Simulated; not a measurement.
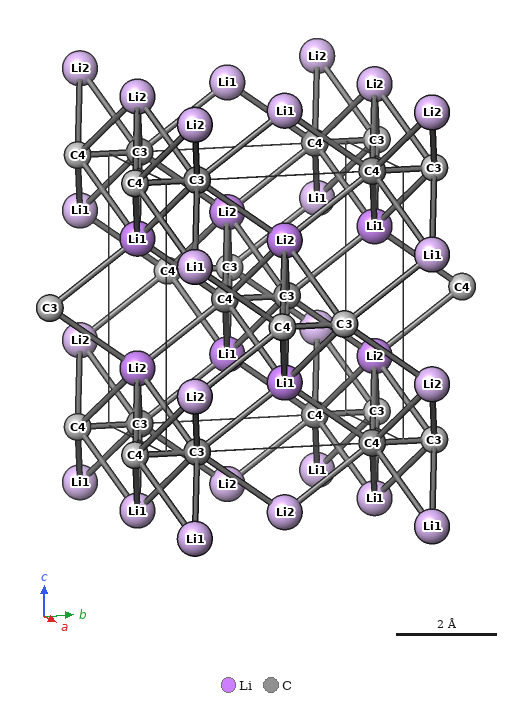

Figure 1. The structure as given in the input (ball-and-stick view of the cell 2 times as large as that of the calculation, set on its symmetry axes, seen slightly off an axis; neighbours outside the cell are drawn fainter; atoms are numbered from 1 in the order of the input).

# LiC: a changed input and its effect

System: LiC (Immm, 4 atoms in the cell).
Method of run 1: DFT PBEsol, scalar-relativistic, plane waves, PAW, no spin polarisation.

The structure derives from an entry of the Crystallography Open Database. Text and figures count atoms from 1; the logs count them from 0 in places.

### Input file, run 1
```yaml
crystal:
  lattice:
    - [-1.8664983527, 2.5097228468, 2.7709029645]
    - [1.8664983527, -2.5097228468, 2.7709029645]
    - [1.8664983527, 2.5097228468, -2.7709029645]
  atoms:
    - { symbol: Li, position: [0.7385573438, 0.2385573438, 0.5] }
    - { symbol: Li, position: [0.2614426562, 0.7614426562, 0.5] }
    - { symbol: C, position: [0.1307806467, 0.0, 0.1307806467] }
    - { symbol: C, position: [0.8692193533, 0.0, 0.8692193533] }
basis:
  ecutwfc: 520.0
kpoints:
  mp_grid: { grid: [8, 8, 8] }
hamiltonian:
  xc: pbesol
  pseudopotentials: { kind: paw }
scf:
  occupations: { method: gaussian, width: 0.05 }
output:
  forces: true
  stress: true
  eigenvalues: true
```

Launched with:
```bash
dft run input.yaml --threads 1 --pin off --max-ram 2048MiB --backend cpu --events-out ev --progress --plain --runs-dir out
```

Hardware: 1 thread of Arm Neoverse N1, 98 GiB of memory available, shared host.

### Output, shortened to warnings, some set-up lines, iterations and results (run 1)
```
Basis set: ecut = 520 eV, 1413 PW (Γ), exchange–correlation on 64×64×64 points (8 copies of the dense FFT grid, shifted against one another)
Symmetry: 8 space group operations
k-points: 95 of 512
Initial density: superposition of atomic densities (neutral atoms: chi_scale 0, normalization atom), corrected by the library's trained network
[...]
SCF iter   1: F=—  HF=-898.937879 eV  |F-HF|=—  |Δ(HF+E_count)|=         —  Δρ=5.25e-3  dr2=1.84e-2  ethr=1.77e-3  ⟨swp⟩=4.4  Hψ=5555  notcnv=0
SCF iter   2: F=—  HF=-898.933315 eV  |F-HF|=—  |Δ(HF+E_count)|=   4.56e-3  Δρ=1.48e-3  dr2=7.22e-4  ethr=1.32e-4  ⟨swp⟩=2.5  Hψ=2566  notcnv=0
SCF iter   3: F=—  HF=-898.933232 eV  |F-HF|=—  |Δ(HF+E_count)|=   8.31e-5  Δρ=5.81e-4  dr2=1.06e-4  ethr=5.15e-6  ⟨swp⟩=2.9  Hψ=1713  notcnv=0
SCF iter   4: F=—  HF=-898.933300 eV  |F-HF|=—  |Δ(HF+E_count)|=   6.84e-5  Δρ=1.35e-4  dr2=5.22e-6  ethr=7.58e-7  ⟨swp⟩=2.2  Hψ=1667  notcnv=0
SCF iter   5: F=—  HF=-898.933302 eV  |F-HF|=—  |Δ(HF+E_count)|=   2.39e-6  Δρ=2.05e-5  dr2=1.71e-7  ethr=3.73e-8  ⟨swp⟩=2.1  Hψ=1674  notcnv=0
SCF iter   6: F=-898.933303 eV  HF=-898.933303 eV  |F-HF|=9.35e-10  |Δ(HF+E_count)|=   2.72e-7  Δρ=1.18e-6  dr2=5.22e-10  ethr=7.14e-10  ⟨swp⟩=5.6  Hψ=4603  notcnv=0
SCF 1 converged in 6 iterations: F = -898.933303 eV  dr2 = 5.22e-10
SCF converged after 6 iterations
Free energy (F): -898.933303 eV
Harris-Foulkes:  -898.933303 eV  (|F-HF|=9.35e-10)
Internal energy: -898.933303 eV  (E = F + TS)
E sigma→0 (E₀):  -898.933303 eV
Fermi energy:    2.056394 eV
--- Per-component energies (eV) ---
  E_band       = -200.184120
  E_kinetic    = 211.528670
  E_local      = -540.280550  (includes V_loc(G=0)·N_el)
  E_nonlocal   = -10.854907
  E_hartree    = 158.358609
  E_xc         = -113.382436
  E_vxc        = -141.802673  (∫ρ·V_xc dr)
  E_paw        = -228.739546  (= ΣΔE_a)
  E_vpaw       = -35.491670  (= ΣTr[D̂ρ^β])
  E_aug_tail   = -0.000212  (compensation charges beyond the density's cutoff)
  E_ewald      = -375.605132
  E_core_change = 0.042201  (= ΣΔE_core)
  E_smearing   = -0.000000  (= −TS)
  E_closure    = -0.000000  (closes the sum)
  Σ components = -898.933303   (vs F -898.933303, Δ=0.00e0)
--- Forces (eV/Å), atoms counted from 1 ---
  atom   1  Li     0.00000000     0.00000000    -0.01117467
  atom   2  Li     0.00000000     0.00000000     0.01117467
  atom   3  C      0.00000000    -3.29742290     0.00000000
  atom   4  C      0.00000000     3.29742290     0.00000000
  max |Σ_I F_I| component: 0.00e0 eV/Å
--- Stress (GPa, compression-positive) ---
       -3.354525       0.000000       0.000000
        0.000000     -18.782066       0.000000
        0.000000       0.000000      -3.823640
  P = ⅓ Tr σ = -8.6534 GPa (-86.534 kbar)
```

The input of run 2 differs as follows (lines with − go, lines with + come):
```diff
-  ecutwfc: 520.0
+  precision: f64
+  eigensolver: { kind: davidson }
+  algorithm: density_mixing
```

Predict how the results change.

The free energy of run 2 is 1.4 meV per atom higher, which comes mainly from the change of cutoff or grids; a solver setting shouldn't move a converged energy. More plane waves can only lower the energy of a fixed Hamiltonian, so the higher cutoff gives the lower value. The number of SCF iterations is the same. The plane waves at Γ go from 1413 to 1015.

### Output, shortened to warnings, some set-up lines, iterations and results (run 2)
```
Basis set: ecut = 420 eV, 1015 PW (Γ), exchange–correlation on 60×60×60 points (8 copies of the dense FFT grid, shifted against one another)
Symmetry: 8 space group operations
k-points: 95 of 512
Initial density: superposition of atomic densities (neutral atoms: chi_scale 0, normalization atom), corrected by the library's trained network
[...]
SCF iter   1: F=—  HF=-898.932564 eV  |F-HF|=—  |Δ(HF+E_count)|=         —  Δρ=5.22e-3  dr2=1.82e-2  ethr=1.77e-3  ⟨swp⟩=9.5  Hψ=5454  notcnv=0
SCF iter   2: F=—  HF=-898.927596 eV  |F-HF|=—  |Δ(HF+E_count)|=   4.97e-3  Δρ=1.33e-3  dr2=5.84e-4  ethr=4.19e-6  ⟨swp⟩=2.0  Hψ=4454  notcnv=0  defer=1
SCF iter   3: F=—  HF=-898.927572 eV  |F-HF|=—  |Δ(HF+E_count)|=   2.47e-5  Δρ=5.05e-4  dr2=8.54e-5  ethr=4.17e-6  ⟨swp⟩=3.0  Hψ=2178  notcnv=0
SCF iter   4: F=—  HF=-898.927620 eV  |F-HF|=—  |Δ(HF+E_count)|=   4.83e-5  Δρ=8.52e-5  dr2=2.00e-6  ethr=6.10e-7  ⟨swp⟩=3.0  Hψ=2001  notcnv=0
SCF iter   5: F=-898.927625 eV  HF=-898.927625 eV  |F-HF|=2.68e-8  |Δ(HF+E_count)|=   5.19e-6  Δρ=1.59e-5  dr2=7.25e-8  ethr=1.43e-8  ⟨swp⟩=3.0  Hψ=1991  notcnv=0
SCF iter   6: F=-898.927625 eV  HF=-898.927625 eV  |F-HF|=6.19e-10  |Δ(HF+E_count)|=   5.31e-8  Δρ=1.32e-6  dr2=6.52e-10  ethr=5.18e-10  ⟨swp⟩=3.5  Hψ=2250  notcnv=0
SCF 1 converged in 6 iterations: F = -898.927625 eV  dr2 = 6.52e-10
  Residual-converged pass: ⟨swp⟩=2.6  Hψ=1685  notcnv=0  max |occ|·‖R‖ = 6.7e-6 eV (tolerance 6.7e-6 eV)  dr2=7.20e-10  dr2_onsite=2.24e-11  max |Δocc| = 0.0e0
SCF converged after 6 iterations
Free energy (F): -898.927625 eV
Harris-Foulkes:  -898.927625 eV  (|F-HF|=6.19e-10)
Internal energy: -898.927625 eV  (E = F + TS)
E sigma→0 (E₀):  -898.927625 eV
Fermi energy:    2.056609 eV
--- Per-component energies (eV) ---
  E_band       = -200.183554
  E_kinetic    = 211.589512
  E_local      = -540.232377  (includes V_loc(G=0)·N_el)
  E_nonlocal   = -10.961245
  E_hartree    = 158.345465
  E_xc         = -113.402045
  E_vxc        = -141.828623  (∫ρ·V_xc dr)
  E_paw        = -228.704056  (= ΣΔE_a)
  E_vpaw       = -35.442148  (= ΣTr[D̂ρ^β])
  E_aug_tail   = 0.000051  (compensation charges beyond the density's cutoff)
  E_ewald      = -375.605132
  E_core_change = 0.042201  (= ΣΔE_core)
  E_smearing   = -0.000000  (= −TS)
  E_closure    = -0.000000  (closes the sum)
  Σ components = -898.927625   (vs F -898.927625, Δ=0.00e0)
--- Forces (eV/Å), atoms counted from 1 ---
  atom   1  Li     0.00000000     0.00000000    -0.01126724
  atom   2  Li     0.00000000     0.00000000     0.01126724
  atom   3  C      0.00000000    -3.29282164     0.00000000
  atom   4  C      0.00000000     3.29282164     0.00000000
  max |Σ_I F_I| component: 0.00e0 eV/Å
--- Stress (GPa, compression-positive) ---
       -3.356995       0.000000       0.000000
        0.000000     -18.768320       0.000000
        0.000000       0.000000      -3.828562
  P = ⅓ Tr σ = -8.6513 GPa (-86.513 kbar)
```

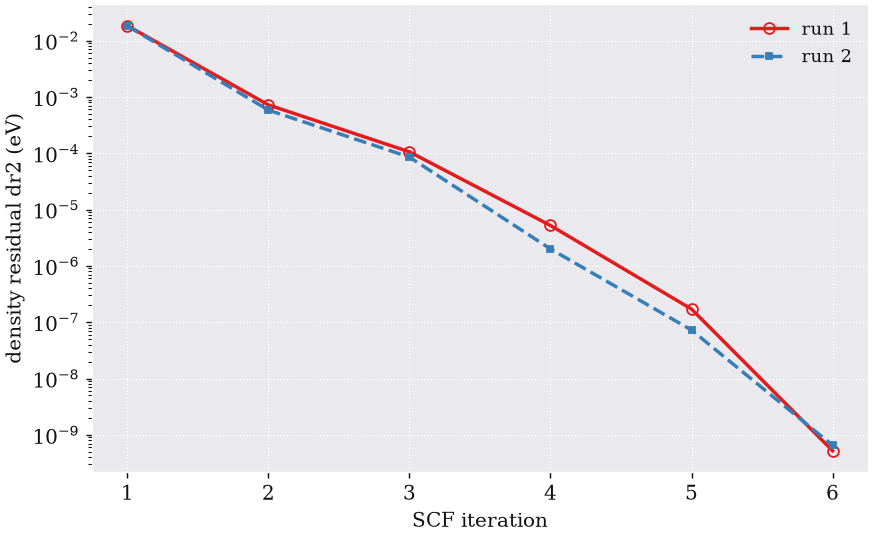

Figure 2. Convergence of the two runs: density residual dr2 against the SCF iteration. Run 1 takes 6 iterations in all, and run 2 takes 6.

### The two runs side by side

| quantity | run 1 | run 2 |
| --- | --- | --- |
| outcome | converged | converged |
| free energy per atom (eV) | −224.7333 | −224.7319 |
| gap on the mesh (eV) | 3.11 | 3.11 |
| pressure (GPa) | −8.65 | −8.65 |
| largest force (eV/Å) | 3.297 | 3.293 |
| SCF iterations | 6 | 6 |
| irreducible k-points | 95 | 95 |
| plane waves at Γ | 1413 | 1015 |
| wall time (shared host) | 7.5 s | 8.1 s |
